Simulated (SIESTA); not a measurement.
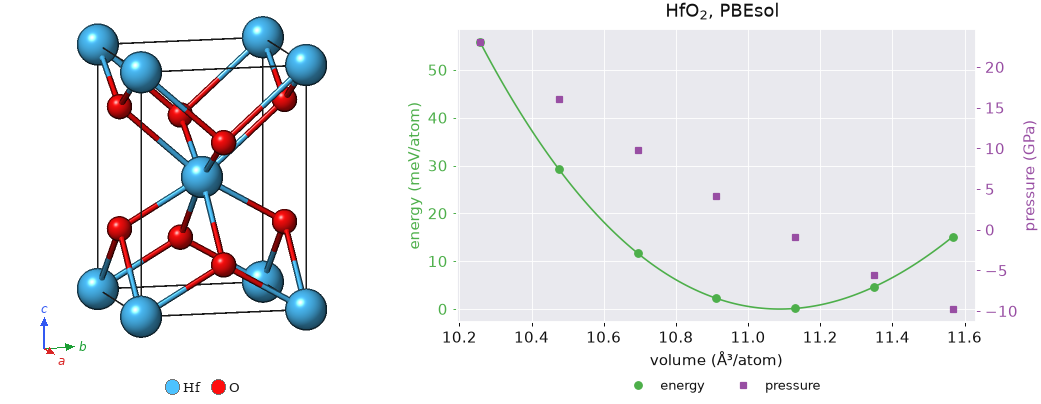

Calculation (SIESTA 5.4.2): DFT in numerical atomic orbitals with pseudopotentials, no spin polarisation; energies at scaled volumes of the given cell, shape and fractions fixed, counted from the fit's minimum, third-order Birch-Murnaghan fit. Level: PBEsol.

k mesh 8×8×5; occupations Fermi–Dirac; smearing width 0.05 eV; potentials PseudoDojo 0.4 standard, converted to PSML, two zetas on semicore shells; program settings basis DZP, mesh cutoff 800 Ry.

Cell as given: a = 3.558 Å, b = 3.558 Å, c = 5.172 Å, α = 90.00°, β = 90.00°, γ = 90.00°; 6 atoms.

Caption: Energy and pressure against volume for HfO₂, space group P4_2/nmc (No. 137). The conventional cell is drawn beside the plot.

A third-order Birch–Murnaghan fit gives V0 = 11.09 Å³/atom, B0 = 251 GPa and B′ = 4.2. The energy is 55.80 meV/atom at volume 10.26 Å³/atom and 15.08 meV/atom at 11.57 Å³/atom; the lowest computed point is at volume 11.13 Å³/atom (0.14 meV/atom). The pressure falls from 23.06 GPa at volume 10.26 Å³/atom to −9.75 GPa at 11.57 Å³/atom, and changes sign near 11.09 Å³/atom.

Limits of the calculation: mulliken charges mean little with such far-reaching orbitals; short basis over semicore shells; the atomic fractions, and in a volume scan the shape, are frozen while scaling, which makes layered, chain and framework solids too stiff.

Time and hardware: the PBEsol equation of state behind this (6 atoms in its input) took 14 min of wall time on one thread of Arm Neoverse V2. The host was shared, so the time is rough.
